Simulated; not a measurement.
**Geometry relaxation of Bi₂Te₂Se (part 2 of 2)**

Bi₂Te₂Se (R-3m, 5 atoms in the cell); DFT PBEsol, scalar-relativistic, plane waves, PAW, no spin polarisation; cutoff 420 eV, 9×9×9 k-mesh, Gaussian smearing of 0.1 eV. The structure derives from a Materials Project entry.

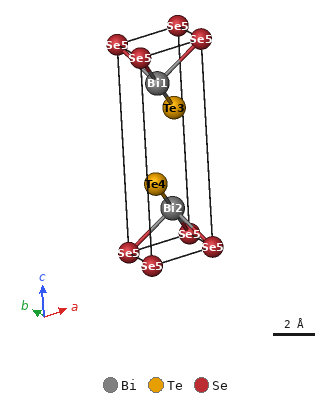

The geometry at step 3 of the log (ball-and-stick view of the reduced cell, seen slightly off an axis; atoms are numbered from 1 in the order of the input).

```
basis re-selected at this cell: Δ(F+E_penalty+E_count) = +1.330e-5 eV, ΔP = +0.000 GPa vs the last step (what re-selecting the basis moved, of the pressure what is left beyond the Pulay correction that the steps carried, after the strain that the cell walked since its last selection, with what the two solves' SCF thresholds leave and, on support functions, any second-order correction that the steps lacked; it is no measure of the basis error at this ecutwfc). This SCF's stress stands 1.70e-3 GPa from its target on what of the cell is left free (relax.cell.stress_tol is 1.00e-2 GPa) and its largest allowed force component is 1.60e-4 eV/Å (relax.f_tol is 1.00e-3 eV/Å): within both
SCF converged after 5 iterations
Free energy (F): -43712.692471 eV
Harris-Foulkes:  -43712.692471 eV  (|F-HF|=1.46e-11)
Internal energy: -43712.692315 eV  (E = F + TS)
E sigma→0 (E₀):  -43712.692393 eV
Entropy (-TS):   -0.000155 eV (-0.031 meV/atom)
Fermi energy:    9.304222 eV
--- Per-component energies (eV) ---
  E_band       = -1104.617193
  E_kinetic    = 1083.579133
  E_local      = -8211.479715  (includes V_loc(G=0)·N_el)
  E_nonlocal   = -81.688728
  E_hartree    = 3908.757836
  E_xc         = -651.909763
  E_vxc        = -596.065588  (∫ρ·V_xc dr)
  E_paw        = -32055.323935  (= ΣΔE_a)
  E_vpaw       = -1116.476128  (= ΣTr[D̂ρ^β])
  E_aug_tail   = -0.001882  (compensation charges beyond the density's cutoff)
  E_ewald      = -7706.562846
  E_core_change = 1.937585  (= ΣΔE_core)
  E_smearing   = -0.000155  (= −TS)
  E_closure    = -0.000000  (closes the sum)
  Σ components = -43712.692471   (vs F -43712.692471, Δ=0.00e0)
--- Forces (eV/Å), atoms counted from 1 ---
  atom   1  Bi     0.00000000     0.00000000    -0.00006695
  atom   2  Bi    -0.00000000    -0.00000000     0.00006695
  atom   3  Te     0.00000000     0.00000000    -0.00016001
  atom   4  Te    -0.00000000    -0.00000000     0.00016001
  atom   5  Se     0.00000000     0.00000000     0.00000000
  max |Σ_I F_I| component: 2.10e-30 eV/Å
--- Stress (GPa, compression-positive) ---
        0.001678       0.000000      -0.000000
        0.000000       0.001678      -0.000000
       -0.000000      -0.000000       0.001697
  P = ⅓ Tr σ = 0.0017 GPa (0.017 kbar)
--- Band table (eV; the first three rows and the last of 85) ---
  k-point 0: bands = ["-38.2342", "-38.2325", "-38.2325", "-38.2215", "-38.2215", "-27.3200", "-27.3200", "-27.3153", "-27.3145", "-27.3139", "-27.3139", "-27.3111", "-27.3111", "-27.3096", "-27.3096", "-13.8249", "-13.8249", "-13.8217", "-13.8217", "-13.8127", "-13.8108", "-13.8095", "-13.8095", "-13.8043", "-13.8043", "-4.8135", "-3.4838", "-2.8369", "0.3972", "0.5205", "6.8374", "7.0962", "7.0962", "7.2543", "7.7881", "7.7881", "8.3555", "8.3555", "9.2929", "9.3153", "10.1352", "10.1352", "11.2357", "11.6146", "11.6146", "14.7570", "14.8530"]
  k-point 1: bands = ["-38.2342", "-38.2325", "-38.2325", "-38.2215", "-38.2215", "-27.3200", "-27.3200", "-27.3152", "-27.3149", "-27.3139", "-27.3136", "-27.3111", "-27.3109", "-27.3096", "-27.3095", "-13.8263", "-13.8231", "-13.8228", "-13.8200", "-13.8119", "-13.8111", "-13.8095", "-13.8089", "-13.8051", "-13.8040", "-4.7121", "-3.3844", "-2.7634", "0.2715", "0.4653", "6.1742", "6.5432", "6.8127", "7.1485", "7.8351", "7.9091", "8.0065", "8.3129", "8.4932", "10.2228", "10.6147", "10.9130", "11.2220", "11.5538", "11.6277", "14.1259", "14.5695"]
  k-point 2: bands = ["-38.2342", "-38.2325", "-38.2325", "-38.2215", "-38.2214", "-27.3200", "-27.3198", "-27.3156", "-27.3147", "-27.3138", "-27.3134", "-27.3110", "-27.3104", "-27.3096", "-27.3092", "-13.8306", "-13.8260", "-13.8195", "-13.8166", "-13.8138", "-13.8094", "-13.8082", "-13.8070", "-13.8044", "-13.8030", "-4.4194", "-3.1031", "-2.5598", "-0.1244", "0.2786", "5.3979", "5.7395", "6.1735", "6.3609", "7.3178", "7.4558", "8.1407", "8.2557", "8.6470", "10.2331", "11.0357", "11.0849", "11.6117", "11.8066", "12.8183", "13.3280", "14.7751"]
  k-point 84: bands = ["-38.2342", "-38.2325", "-38.2325", "-38.2215", "-38.2215", "-27.3200", "-27.3200", "-27.3152", "-27.3149", "-27.3139", "-27.3136", "-27.3111", "-27.3109", "-27.3096", "-27.3095", "-13.8263", "-13.8231", "-13.8228", "-13.8200", "-13.8119", "-13.8111", "-13.8095", "-13.8089", "-13.8051", "-13.8040", "-4.6755", "-3.6286", "-2.3947", "-0.3843", "0.9922", "6.2709", "6.5314", "6.8539", "7.0413", "7.4621", "7.5903", "8.3555", "8.5047", "8.9227", "9.9734", "10.4329", "10.4568", "11.4642", "11.6243", "11.9414", "14.3689", "14.6628"]
--- Relaxed structure (4 steps of the walk, 4 accepted, 1 SCFs on fresh bases) ---
  F+E_penalty+E_count = -43712.69247060 eV   max|allowed force component| = 1.600e-4 eV/Å   (the final SCF, on the basis selected at the relaxed cell)
  cell:  # Å, volume = 158.4355 Å³
    - [2.1446266350649212, 1.2382007650659739, 9.94394031844256]
    - [-2.1446266350649212, 1.2382007650659739, 9.94394031844256]
    - [-6.698981523586974e-19, -2.4764015301319477, 9.94394031844256]
  atoms:
    - { symbol: Bi, position: [0.605558631347916, 0.605558631347916, 0.605558631347916] }
    - { symbol: Bi, position: [0.39444136865208396, 0.39444136865208396, 0.39444136865208396] }
    - { symbol: Te, position: [0.21303825396174478, 0.21303825396174478, 0.21303825396174478] }
    - { symbol: Te, position: [0.7869617460382552, 0.7869617460382552, 0.7869617460382552] }
    - { symbol: Se, position: [-1.452847664632574e-21, -1.4528476646325722e-21, -1.4528476646324305e-21] }
```

**Trajectory as extended XYZ (Å, eV, eV/Å), 5 frames, from step=1 to step=5**
```
5
Lattice="2.1444 1.2381 9.9501 -2.1444 1.2381 9.9501 0.0000 -2.4762 9.9501" Properties=species:S:1:pos:R:3:forces:R:3 step=1 energy=-43712.69247 pressure_GPa=-0.01
Bi    0.0000    0.0000   18.0769    0.0000   0.0000  -0.0011
Bi    0.0000    0.0000   11.7735    0.0000   0.0000   0.0011
Te    0.0000    0.0000    6.3608    0.0000   0.0000  -0.0002
Te    0.0000    0.0000   23.4896    0.0000   0.0000   0.0002
Se    0.0000    0.0000    0.0000    0.0000   0.0000   0.0000
5
Lattice="2.1445 1.2381 9.9472 -2.1445 1.2381 9.9472 0.0000 -2.4763 9.9472" Properties=species:S:1:pos:R:3:forces:R:3 step=2 energy=-43712.69248 pressure_GPa=0.00
Bi    0.0000    0.0000   18.0712    0.0000   0.0000   0.0018
Bi    0.0000    0.0000   11.7705    0.0000   0.0000  -0.0018
Te    0.0000    0.0000    6.3586    0.0000   0.0000  -0.0026
Te    0.0000    0.0000   23.4831    0.0000   0.0000   0.0026
Se    0.0000    0.0000    0.0000    0.0000   0.0000   0.0000
5
Lattice="2.1445 1.2381 9.9444 -2.1445 1.2381 9.9444 0.0000 -2.4762 9.9444" Properties=species:S:1:pos:R:3:forces:R:3 step=3 energy=-43712.69249 pressure_GPa=0.00
Bi    0.0000    0.0000   18.0654    0.0000   0.0000   0.0007
Bi    0.0000    0.0000   11.7677    0.0000   0.0000  -0.0007
Te    0.0000    0.0000    6.3552    0.0000   0.0000   0.0003
Te    0.0000    0.0000   23.4779    0.0000   0.0000  -0.0003
Se    0.0000    0.0000    0.0000    0.0000   0.0000   0.0000
5
Lattice="2.1446 1.2382 9.9439 -2.1446 1.2382 9.9439 0.0000 -2.4764 9.9439" Properties=species:S:1:pos:R:3:forces:R:3 step=4 energy=-43712.69248 pressure_GPa=0.00
Bi    0.0000    0.0000   18.0649    0.0000   0.0000  -0.0001
Bi    0.0000    0.0000   11.7669    0.0000   0.0000   0.0001
Te    0.0000    0.0000    6.3553    0.0000   0.0000  -0.0002
Te    0.0000    0.0000   23.4765    0.0000   0.0000   0.0002
Se    0.0000    0.0000    0.0000    0.0000   0.0000   0.0000
5
Lattice="2.1446 1.2382 9.9439 -2.1446 1.2382 9.9439 0.0000 -2.4764 9.9439" Properties=species:S:1:pos:R:3:forces:R:3 step=5 energy=-43712.69247 pressure_GPa=0.00
Bi    0.0000    0.0000   18.0649    0.0000   0.0000  -0.0001
Bi    0.0000    0.0000   11.7669    0.0000   0.0000   0.0001
Te    0.0000    0.0000    6.3553    0.0000   0.0000  -0.0002
Te    0.0000    0.0000   23.4765    0.0000   0.0000   0.0002
Se    0.0000    0.0000    0.0000    0.0000   0.0000   0.0000
```

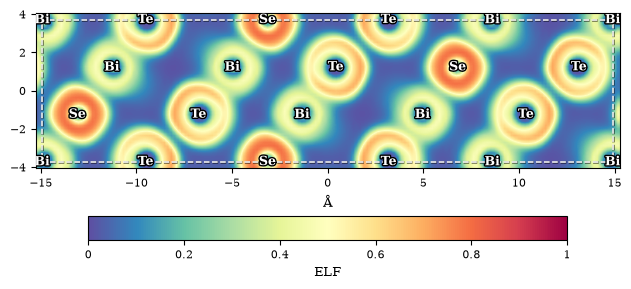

ELF on the (110) plane of the conventional cell. Atoms in the plane: Bi, Te and Se. Bi–Te (3.04 Å): the ELF peaks at about 0.65 in the valence shell of Te, 1.3 Å from its nucleus, and drops to about 0.35 between the two atoms. Bi–Se (3.07 Å): the ELF peaks at about 0.80 in the valence shell of Se, 0.8 Å from its nucleus, and drops to about 0.30 between the two atoms. The strong features right at Bi lie inside the PAW spheres (semicore, d or f shells) and say nothing about bonding. In a PAW calculation such maps are meaningful between the atoms, not at the nuclei.

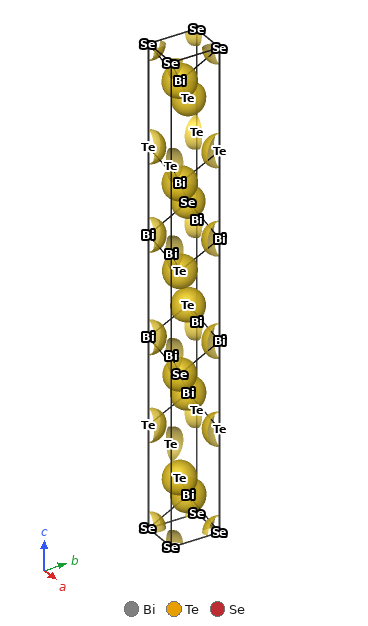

Isosurface of the valence pseudo-density at 0.5 e/Å³ (yellow), seen slightly off an axis. Sticks mark near contacts. The outline is the cell set on symmetry axes. At this value the density breaks into separate islands; it holds about 75 % of the electrons treated as valence (semicore included). It is pinched off along the Bi–Te (3.04 Å) and Bi–Se (3.07 Å) contacts. On the grid the lowest density along these lines, outside the cores, is 0.3 e/Å³ (Bi–Te, 3.04 Å) and 0.22 e/Å³ (Bi–Se, 3.07 Å).

This output came from the following input.

**Input file**
```yaml
crystal:
  lattice:
    - [2.1444179762, 1.2380802958, 9.950134015]
    - [-2.1444179762, 1.2380802958, 9.950134015]
    - [0.0, -2.4761605916, 9.950134015]
  atoms:
    - { symbol: Bi, position: [0.6055837716, 0.6055837716, 0.6055837716] }
    - { symbol: Bi, position: [0.3944162284, 0.3944162284, 0.3944162284] }
    - { symbol: Te, position: [0.2130884008, 0.2130884008, 0.2130884008] }
    - { symbol: Te, position: [0.7869115992, 0.7869115992, 0.7869115992] }
    - { symbol: Se, position: [0.0, 0.0, 0.0] }
basis:
  ecutwfc: 420
kpoints:
  mp_grid: { grid: [9, 9, 9] }
hamiltonian:
  xc: pbesol
scf:
  occupations: { method: gaussian, width: 0.1 }
output:
  forces: true
  stress: true
  eigenvalues: true
  write_density: true
  write_potential: true
  elf: true
  volumetric_format: npy
relax:
  adjacent_minimum: "off"
  f_tol: 0.001
  max_steps: 60
  cell: { stress_tol: 0.01 }
```

Command:
```bash
dft run input.yaml --threads 2 --pin off --max-ram 5120MiB --backend cpu --events-out ev --progress --plain --runs-dir out
```

**Results in brief**

- outcome: converged
- space group (tolerance 0.01 Å): R-3m (166)
- electrons treated: 78
- free energy: −43712.6925 eV
- Fermi energy: 9.304 eV
- gap on the k-point mesh: 0.02 eV
- pressure: 0.00 GPa
- final volume: 158.44 Å³
- largest force (length of the vector) at the end: under 0.001 eV/Å
- final cell: a = 10.248 Å, b = 10.248 Å, c = 10.248 Å, α = 24.16°, β = 24.16°, γ = 24.16°
- hardware: 2 threads of AMD EPYC (Zen 5), 16 GiB of memory available, shared host
- wall time: 37 s (CPU time 74 s)
- peak memory: 0.84 GiB

**Remarks**

Spin–orbit coupling is left out, which matters for Bi.
